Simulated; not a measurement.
# Single-point calculation of Ti$_{18}$HO$_{36}$ (part 2 of 2)

Ti$_{18}$HO$_{36}$ (defect cell, 55 atoms in the cell); DFT PBE, scalar-relativistic, plane waves, PAW, spin-polarised; cutoff 420 eV, 2×1×2 k-mesh, Gaussian smearing of 0.05 eV, collinear spins. The structure derives from a Materials Project entry.

**Output, continued**
```
  k-point 0 ↑: bands = ["-48.5546", "-48.5343", "-48.5052", "-48.4827", "-48.4783", "-48.4709", "-48.4599", "-48.4531", "-48.4397", "-48.4389", ... 63 levels left out ..., "-9.7688", "-9.4023", "-9.2373", "-8.9819", "-8.9643", "-8.9023", "-8.8792", "-8.8687", "-8.8596", "-8.8199", "-8.7583", "-8.7266", "-8.6815", "-8.6276", "-8.6264", "-8.5839", "-8.5671", "-8.5402", "-8.4527", "-8.4359", "-8.4087", "-8.3765", "-8.3719", "-8.3533", "-8.3424", "-8.3331", "-8.3226", "-8.3040", "-8.2916",
      "-8.2747", "-8.2597", "-8.2461", "-8.2289", "-8.1429", "-7.9874", "1.9809", "2.9033", "3.0703", "3.1285", "3.2976", "3.4955", "3.5192", "3.5720", "3.6115", "3.6285", "3.6583", "3.6788", "3.6944", "3.7222", "3.7434", "3.7542", "3.7865", "3.8715", "3.8764", "3.8857", "3.9266", "3.9428", "3.9707", "3.9924", "4.0226", "4.0492", "4.0869", "4.1213", "4.2047", "4.2275", "4.2749", "4.3359", "4.3514", "4.4263",
      "4.5031", "4.5762", "4.5914", "4.6244", "4.6558", "4.6911", "4.7139", "4.7396", "4.7614", "4.7816", "4.8220", "4.8592", "4.9003", "5.0006", "5.0210", "5.0290", "5.0870", "5.1422", "5.1578", "5.1854", "5.1974", "5.2211", "5.3543", "5.5315", "5.7164", "5.7328", "5.7570", "5.7858", "5.8296", "5.8576", "5.8697", "6.0121", "6.0493", "6.0623", "6.0762", "6.0984", "6.1784", "6.1961", "6.1985", "6.2304",
      "6.2529", "6.2618", "6.3209", "6.3432", "6.3817", "6.4173", "6.4265", "6.4630", "6.4733", "6.6002", "6.6569", "6.7811", "6.7936", "6.8527", "6.8691", "6.8958", "6.9502", "6.9599", "7.0301", "7.0563", "7.1117", "7.1538", "7.1728", "7.1833", "7.2134", "7.2281", "7.2452", "7.3162", "7.3302", "7.3808", "7.5014", "7.6325", "7.6679", "7.9123", "10.2952", "10.3084", "10.5668", "10.5871", "10.6985", "10.7090",
      "10.7184", "10.7268", "10.7618", "10.7954", "10.8053", "10.8323", "10.8720", "10.9199", "10.9559", "11.0843", "11.1052", "11.1271", "11.1558", "11.1791", "11.1831", "11.2088", "11.2404", "11.2633", "11.3061", "11.3241", "11.3528", "11.3721", "11.3845", "11.4275", "11.4355", "11.4686", "11.4875", "11.5308", "11.5518", "11.6714", "11.7248", "11.7466", "11.7728", "11.7893", "11.8107", "11.8253", "11.8466", "11.8555", "11.8807", "11.9122",
      "11.9199", "11.9840", "12.0471", "12.0700", "12.1624", "12.1907", "12.2236", "12.6810", "13.1855", "13.3371", "13.4355"]
  k-point 1 ↑: bands = ["-48.5546", "-48.5343", "-48.5052", "-48.4829", "-48.4773", "-48.4719", "-48.4599", "-48.4533", "-48.4393", "-48.4390", ... 63 levels left out ..., "-9.5110", "-9.4569", "-9.3898", "-9.1988", "-8.9426", "-8.9385", "-8.8734", "-8.8583", "-8.8371", "-8.8225", "-8.7855", "-8.7544", "-8.6979", "-8.6774", "-8.6340", "-8.5777", "-8.5158", "-8.4828", "-8.4476", "-8.4289", "-8.3956", "-8.3865", "-8.3782", "-8.3728", "-8.3417", "-8.3343", "-8.3284", "-8.2976", "-8.2688",
      "-8.2602", "-8.2540", "-8.2317", "-8.1454", "-8.0776", "-8.0350", "1.9811", "2.7572", "3.0730", "3.2977", "3.3509", "3.4240", "3.4914", "3.5419", "3.5963", "3.6026", "3.6279", "3.6822", "3.7077", "3.7409", "3.7691", "3.7855", "3.8071", "3.8230", "3.8547", "3.9445", "3.9608", "3.9959", "4.0322", "4.0447", "4.0709", "4.1109", "4.1356", "4.1563", "4.1744", "4.1862", "4.2268", "4.2765", "4.2865", "4.3402",
      "4.3982", "4.4254", "4.5241", "4.5961", "4.6341", "4.6915", "4.7008", "4.7486", "4.7712", "4.8106", "4.8416", "4.8684", "4.9286", "4.9634", "5.0373", "5.0445", "5.0790", "5.1283", "5.1434", "5.1694", "5.1870", "5.3960", "5.5540", "5.5785", "5.5948", "5.6053", "5.6769", "5.6850", "5.8611", "5.8908", "5.9604", "6.0113", "6.0489", "6.0828", "6.1042", "6.1187", "6.1433", "6.2155", "6.2280", "6.2620",
      "6.3262", "6.3514", "6.3588", "6.4174", "6.4286", "6.4476", "6.4754", "6.4995", "6.5434", "6.5667", "6.6904", "6.7037", "6.7462", "6.7612", "6.8210", "6.8735", "6.9443", "6.9979", "7.0375", "7.0654", "7.1127", "7.1275", "7.1532", "7.2054", "7.2216", "7.2462", "7.2541", "7.2698", "7.3475", "7.3713", "7.4126", "7.6133", "7.6839", "7.7977", "10.3420", "10.3633", "10.4917", "10.5264", "10.6012", "10.6718",
      "10.7141", "10.7256", "10.7448", "10.7735", "10.8052", "10.8278", "10.8612", "10.9133", "10.9335", "11.0316", "11.0589", "11.1139", "11.1375", "11.1507", "11.2160", "11.2253", "11.2624", "11.2723", "11.3038", "11.3265", "11.3463", "11.3774", "11.3969", "11.4283", "11.4522", "11.4890", "11.4974", "11.5447", "11.5770", "11.6597", "11.6738", "11.7074", "11.7414", "11.7526", "11.7804", "11.8120", "11.8694", "11.9081", "11.9313", "11.9599",
      "12.0290", "12.0487", "12.0908", "12.1279", "12.1668", "12.2308", "12.3381", "12.6062", "13.0711", "13.3023", "13.4279"]
  k-point 2 ↑: bands = ["-48.5531", "-48.5361", "-48.5035", "-48.4821", "-48.4724", "-48.4677", "-48.4646", "-48.4611", "-48.4498", "-48.4346", ... 63 levels left out ..., "-9.5793", "-9.4839", "-9.2162", "-9.1858", "-9.0385", "-9.0138", "-8.8711", "-8.8333", "-8.7880", "-8.7512", "-8.7264", "-8.7106", "-8.6923", "-8.6629", "-8.6504", "-8.6381", "-8.6163", "-8.5579", "-8.4392", "-8.4201", "-8.4162", "-8.3958", "-8.3688", "-8.3606", "-8.3364", "-8.3190", "-8.3132", "-8.2962", "-8.2788",
      "-8.2560", "-8.2361", "-8.1696", "-8.1170", "-8.1141", "-8.0775", "1.9915", "3.2019", "3.2220", "3.2353", "3.2486", "3.3171", "3.3345", "3.3957", "3.4160", "3.4258", "3.5022", "3.5329", "3.5730", "3.6422", "3.7452", "3.7758", "3.8006", "3.8202", "3.8996", "3.9459", "3.9863", "4.0165", "4.0352", "4.0682", "4.0749", "4.0797", "4.1130", "4.1509", "4.1710", "4.2127", "4.2422", "4.2688", "4.3055", "4.3228",
      "4.3466", "4.3622", "4.4659", "4.4961", "4.5071", "4.5289", "4.6819", "4.8194", "4.8443", "4.9512", "5.0085", "5.0706", "5.1034", "5.1088", "5.1579", "5.1885", "5.2719", "5.3319", "5.3615", "5.5547", "5.5978", "5.6039", "5.6708", "5.6841", "5.7180", "5.7713", "5.8144", "5.8394", "5.8508", "5.8858", "5.9298", "5.9378", "5.9620", "6.0006", "6.0397", "6.0878", "6.0962", "6.1079", "6.1177", "6.1352",
      "6.1463", "6.1753", "6.2045", "6.2379", "6.2628", "6.3356", "6.3764", "6.4140", "6.4833", "6.5416", "6.5785", "6.6187", "6.7024", "6.7319", "6.7459", "6.7977", "6.8636", "6.9394", "6.9800", "7.0280", "7.0805", "7.1161", "7.1476", "7.1797", "7.1974", "7.2090", "7.2344", "7.2732", "7.3064", "7.3665", "7.6140", "7.6223", "7.7047", "7.8165", "10.5397", "10.5402", "10.5833", "10.6235", "10.6762", "10.6952",
      "10.7055", "10.7441", "10.7930", "10.8308", "10.8383", "10.8594", "10.9000", "10.9442", "10.9533", "10.9860", "11.0028", "11.0310", "11.0570", "11.1024", "11.1323", "11.1982", "11.2538", "11.2952", "11.3094", "11.3524", "11.4288", "11.4715", "11.4898", "11.4997", "11.5158", "11.5432", "11.5573", "11.5621", "11.5895", "11.6037", "11.6268", "11.6702", "11.6904", "11.6989", "11.7287", "11.7760", "11.8017", "11.8109", "11.8366", "11.9001",
      "11.9669", "12.0127", "12.0397", "12.0692", "12.0833", "12.1880", "12.5207", "12.5579", "13.2838", "13.3781", "13.4232"]
  k-point 3 ↓: bands = ["-48.4770", "-48.4590", "-48.4424", "-48.4419", "-48.4318", "-48.4286", "-48.4112", "-48.4083", "-48.4066", "-48.3987", ... 63 levels left out ..., "-9.3804", "-9.3197", "-9.2298", "-9.2128", "-9.1875", "-9.1273", "-9.0122", "-8.9617", "-8.8602", "-8.8326", "-8.7180", "-8.7060", "-8.6894", "-8.6599", "-8.6503", "-8.6424", "-8.6096", "-8.5548", "-8.4844", "-8.4691", "-8.3648", "-8.3427", "-8.3316", "-8.3215", "-8.3122", "-8.2931", "-8.2732", "-8.2553", "-8.2487",
      "-8.1909", "-8.1894", "-8.1718", "-8.1502", "-8.1498", "-8.0794", "1.9963", "3.1400", "3.1521", "3.2367", "3.2408", "3.3505", "3.3684", "3.4295", "3.5052", "3.5514", "3.5582", "3.6050", "3.6290", "3.6609", "3.7150", "3.7549", "3.7956", "3.8088", "3.8519", "3.8762", "3.9331", "3.9552", "3.9769", "4.0221", "4.0640", "4.0905", "4.1057", "4.1303", "4.1704", "4.1750", "4.2121", "4.3011", "4.3240", "4.3645",
      "4.4074", "4.4548", "4.4921", "4.5205", "4.5499", "4.5787", "4.7081", "4.8297", "4.8724", "4.8973", "5.0302", "5.0765", "5.1081", "5.1752", "5.2323", "5.2741", "5.3270", "5.4022", "5.4419", "5.5219", "5.5350", "5.5731", "5.6047", "5.6289", "5.6813", "5.7291", "5.7730", "5.7814", "5.8611", "5.8722", "5.9062", "5.9323", "5.9768", "5.9956", "6.0408", "6.0736", "6.0994", "6.1230", "6.1363", "6.1904",
      "6.2323", "6.2718", "6.3167", "6.3517", "6.3682", "6.3922", "6.4109", "6.4202", "6.4450", "6.5763", "6.5861", "6.6222", "6.6553", "6.6700", "6.7243", "6.7498", "6.8275", "6.8471", "6.8730", "6.8859", "6.9295", "7.0842", "7.1470", "7.1870", "7.2392", "7.3066", "7.3181", "7.3711", "7.4205", "7.4741", "7.5590", "7.6005", "7.6525", "7.7619", "10.5271", "10.5489", "10.5735", "10.6477", "10.6806", "10.7243",
      "10.7572", "10.8246", "10.8535", "10.8842", "10.9667", "10.9734", "10.9969", "11.0145", "11.0310", "11.0706", "11.0779", "11.1039", "11.1472", "11.1667", "11.1817", "11.2336", "11.2933", "11.3274", "11.3557", "11.4010", "11.4125", "11.4635", "11.5015", "11.5122", "11.5488", "11.5654", "11.5820", "11.6145", "11.6331", "11.6551", "11.6725", "11.7003", "11.7385", "11.7933", "11.8466", "11.8593", "11.9416", "11.9568", "12.0084", "12.0520",
      "12.0566", "12.0949", "12.1255", "12.1479", "12.1883", "12.2325", "12.4417", "12.4685", "13.3341", "13.3418", "13.4041"]
--- Löwdin populations: 55 sites ---
  site symbol       q [e]    m [muB]
     0     Ti     10.6695     0.0180
     1     Ti     10.6575     0.0228
     2     Ti     10.6558     0.0280
     3     Ti     10.6527     0.0234
     4     Ti     10.6679     0.0182
     5     Ti     10.6591     0.0218
     6     Ti     10.6558     0.0230
     7     Ti     10.6593     0.0205
     8     Ti     10.6545     0.0231
     9     Ti     10.6517     0.0267
    10     Ti     10.6525     0.0227
    11     Ti     10.6567     0.0199
    12     Ti     10.6582     0.1198
    13     Ti     10.6516     0.1125
    14     Ti     10.6452     0.1378
    15     Ti     10.6532     0.1475
    16     Ti     10.6444     0.1291
    17     Ti     10.6525     0.1477
    18      O      6.6538    -0.0040
    19      O      6.6530    -0.0041
    20      O      6.6481    -0.0059
    21      O      6.6506    -0.0036
    22      O      6.6531    -0.0038
    23      O      6.6551    -0.0035
    24      O      6.6152    -0.0013
    25      O      6.6479    -0.0010
    26      O      6.5815    -0.0018
    27      O      6.6095    -0.0015
    28      O      6.5824    -0.0016
    29      O      6.6084    -0.0014
    30      O      6.6611    -0.0032
    31      O      6.6611    -0.0032
    32      O      6.6621    -0.0037
    33      O      6.6599    -0.0029
    34      O      6.6589    -0.0029
    35      O      6.6440    -0.0036
    36      O      6.7157    -0.0009
    37      O      6.6633    -0.0028
    38      O      6.6525    -0.0029
    39      O      6.6643    -0.0034
    40      O      6.6529    -0.0029
    41      O      6.6654    -0.0030
    42      O      6.6289    -0.0015
    43      O      6.5998    -0.0015
    44      O      6.6103    -0.0020
    45      O      6.5951    -0.0012
    46      O      6.6321    -0.0010
    47      O      6.6083    -0.0013
    48      O      6.6498    -0.0041
    49      O      6.6516    -0.0025
    50      O      6.6505    -0.0048
    51      O      6.6413    -0.0040
    52      O      6.6471    -0.0042
    53      O      6.6504    -0.0025
    54      H      0.6084     0.0001
  spilling = 0.003484 (of n_electrons = 433.000000)
--- Bader charges: 55 sites ---
  site symbol  charge [e]  shift [e]    m [muB]
     0     Ti      2.2287     0.0048     0.0160
     1     Ti      2.2489     0.0038     0.0203
     2     Ti      2.2453     0.0039     0.0251
     3     Ti      2.2482     0.0037     0.0210
     4     Ti      2.2304     0.0046     0.0161
     5     Ti      2.2483     0.0038     0.0195
     6     Ti      2.2497     0.0037     0.0206
     7     Ti      2.2475     0.0040     0.0184
     8     Ti      2.2477     0.0039     0.0207
     9     Ti      2.2469     0.0037     0.0241
    10     Ti      2.2508     0.0039     0.0204
    11     Ti      2.2479     0.0039     0.0179
    12     Ti      2.2376     0.0043     0.1027
    13     Ti      2.2627     0.0037     0.0962
    14     Ti      2.2538     0.0034     0.1192
    15     Ti      2.2463     0.0034     0.1274
    16     Ti      2.2564     0.0035     0.1115
    17     Ti      2.2459     0.0034     0.1276
    18      O     -1.1602     0.0021     0.0047
    19      O     -1.1558     0.0020     0.0048
    20      O     -1.1537     0.0019     0.0056
    21      O     -1.1571     0.0020     0.0052
    22      O     -1.1594     0.0021     0.0048
    23      O     -1.1569     0.0020     0.0049
    24      O     -1.1124     0.0021    -0.0003
    25      O     -1.1339     0.0016     0.0001
    26      O     -1.0791     0.0026    -0.0005
    27      O     -1.1011     0.0020    -0.0001
    28      O     -1.0818     0.0025    -0.0004
    29      O     -1.1000     0.0019    -0.0002
    30      O     -1.1560     0.0018    -0.0011
    31      O     -1.1550     0.0018    -0.0011
    32      O     -1.1548     0.0018    -0.0014
    33      O     -1.1538     0.0018    -0.0009
    34      O     -1.1545     0.0019    -0.0010
    35      O     -1.1483     0.0024    -0.0014
    36      O     -1.2435     0.0019     0.0002
    37      O     -1.1590     0.0018    -0.0007
    38      O     -1.1493     0.0019    -0.0009
    39      O     -1.1589     0.0018    -0.0011
    40      O     -1.1501     0.0019    -0.0008
    41      O     -1.1588     0.0017    -0.0010
    42      O     -1.1148     0.0019    -0.0004
    43      O     -1.0956     0.0021    -0.0003
    44      O     -1.1029     0.0020    -0.0004
    45      O     -1.0902     0.0021    -0.0002
    46      O     -1.1169     0.0018     0.0000
    47      O     -1.1037     0.0020    -0.0002
    48      O     -1.1556     0.0020     0.0049
    49      O     -1.1574     0.0020     0.0058
    50      O     -1.1576     0.0020     0.0040
    51      O     -1.1481     0.0019     0.0068
    52      O     -1.1550     0.0021     0.0042
    53      O     -1.1564     0.0020     0.0059
    54      H      0.6048     0.0018     0.0001
  estimated error of the sums over rays = 5.4e-4 e
```

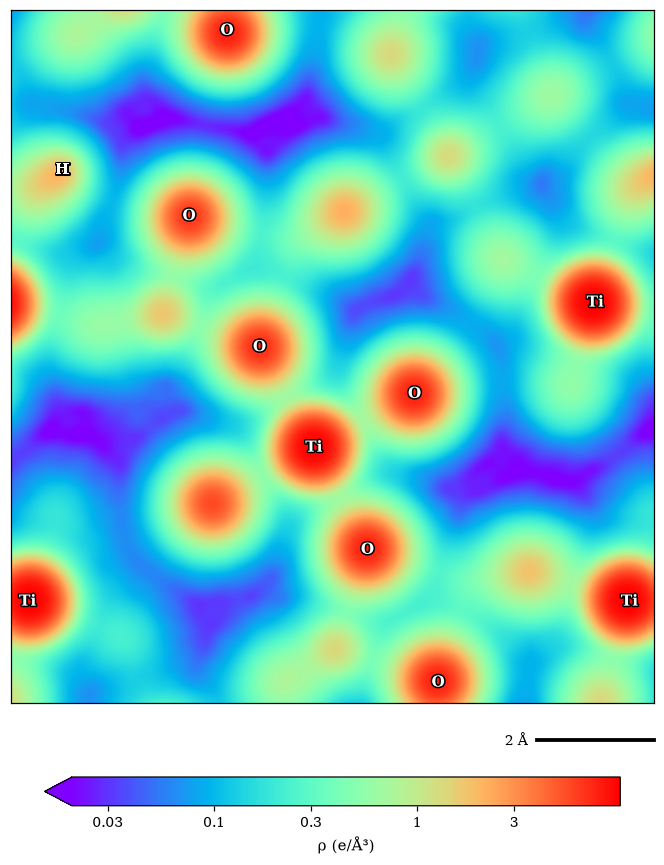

Valence charge density (pseudo) on the (111) plane of the calculation cell. Atoms in the plane: Ti, O and H. Ti–O (1.95 Å): ρ is about 0.72 e/Å³ halfway. Ti–O (1.96 Å): ρ at the midpoint is about 0.71 e/Å³. Away from the nuclei the density in this plane falls to 0.02 e/Å³ at its lowest. In a PAW calculation such maps are meaningful between the atoms, not at the nuclei.

**Summary**

- outcome: converged
- electrons treated: 433
- free energy: −65510.1990 eV
- Fermi energy: 10.413 eV
- gap on the k-point mesh: none (metallic)
- net moment of the cell: 0.97 μB
- integrated absolute moment: 1.18 μB
- largest force (length of the vector): 0.054 eV/Å
- wall time: 2.9 min (CPU time 23 min)
- peak memory: 5 GiB

The k-point mesh may be coarse for a cell of this size, so the results may not be converged.

Hardware: 8 threads of Arm Neoverse N1. The host was shared, and the program was a development build.
